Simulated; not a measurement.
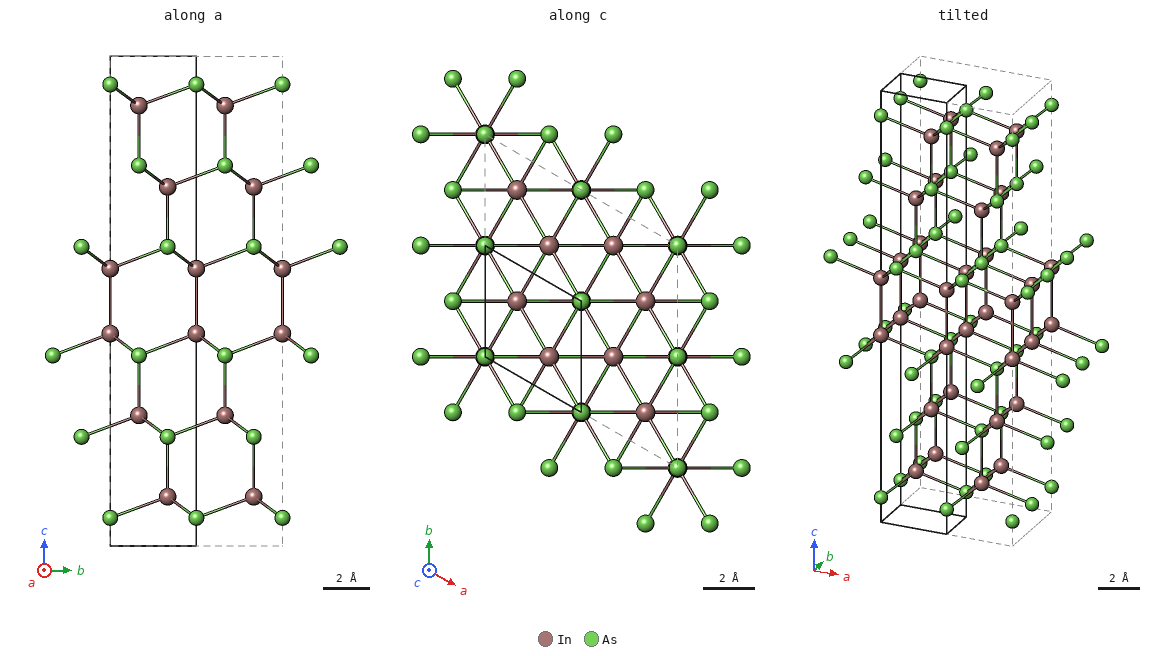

An orthographic ball-and-stick view of the structure, along the a axis, along the c axis and slightly off an axis. Solid lines give the conventional unit cell, repeated here 2×2×1 times. Some atoms of the next cells are drawn as well. Cell: a = 4.374 Å, b = 4.374 Å, c = 21.543 Å, α = 90.00°, β = 90.00°, γ = 120.00°.

Describe the crystal.

Its composition is InAs. The structure has P-3m1 (No. 164) symmetry and a primitive hexagonal lattice. It has 12 atoms to the cell (6 In, 6 As). In takes three kinds of site: 2c with three As and one In in a tetrahedral arrangement (about 2.7 Å to As, 2.9 Å to In); 2d with four As in a tetrahedral arrangement at about 2.6 to 2.7 Å; 2d with four As in a tetrahedral arrangement at about 2.6 to 2.7 Å. As takes three kinds of site: 2d with four In in a tetrahedral arrangement at about 2.6 to 2.7 Å; 2d with four In in a tetrahedral arrangement at about 2.6 to 2.7 Å; 2c with three In and one As in a distorted tetrahedral arrangement (about 2.7 Å to In, 2.5 Å to As). The bonds build a three-dimensional framework.

It goes back to a structure based on an entry of the Crystallography Open Database. Earlier steps of the study may have refined or changed the cell and positions. A calculation with the program used it as input.

Run time: the PBE single point behind this (12 atoms in its input) took 3.3 min of wall time on 2 threads of Intel Xeon Platinum 8488C (Sapphire Rapids), with a peak memory of 3.7 GiB. Launch command: `dft run input.yaml --threads 2 --pin off --max-ram 5120MiB --backend cpu --events-out ev --progress --plain --runs-dir out`. The host was shared, and the program was a development build.
